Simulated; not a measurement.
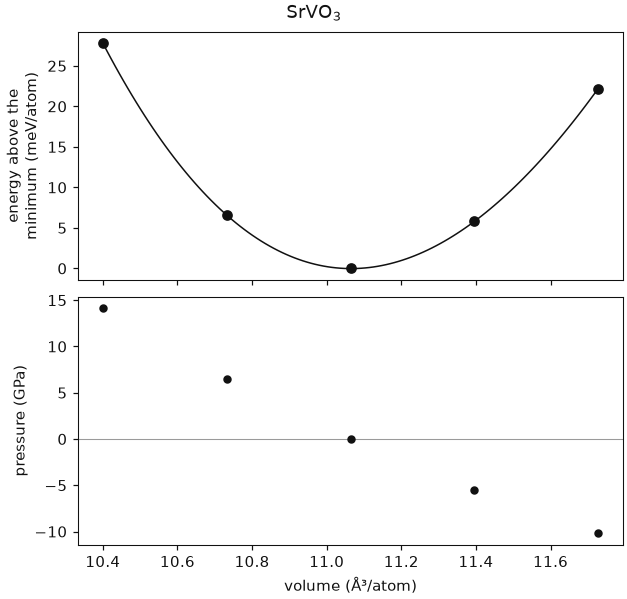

The plot gives the computed energy above the minimum and pressure against volume for SrVO₃, space group Pm-3m (No. 221).

Cell as given: a = 3.810 Å, b = 3.810 Å, c = 3.810 Å, α = 90.00°, β = 90.00°, γ = 90.00°; 5 atoms.

Computed with an electronic-structure code: third-order Birch-Murnaghan fit to density functional energies at scaled volumes of the given relaxed cell, shape and atoms relaxed at each volume (as far as symmetry leaves them free); energies count from the fitted minimum; plane waves with PAW datasets, Γ-centred k mesh. Level: PBEsol, collinear spin.

| setting | value |
| --- | --- |
| wave cutoff | 420 eV |
| k mesh | 10×10×10 |
| occupations | Gaussian |
| smearing width | 0.1 eV |

Give the values behind the plot as a table.

```
volume (Å³/atom)  energy above the minimum (meV/atom)  pressure (GPa)
          10.400                                 27.8           14.16
          10.732                                  6.6            6.50
          11.064                                  0.0            0.00
          11.396                                  5.8           -5.52
          11.728                                 22.2          -10.20
```

Keep in mind: another magnetic order may lie lower.

Wall-clock times with 5 atoms in the input, where recorded: PBEsol single point (4 runs), 6.7 to 7.5 s each on 2 threads; PBEsol cell relaxation, 59 s on one thread. They ran on Arm Neoverse V2. Each time covers all that its run computed. The hosts were shared, so the times are rough. The program was a development build.
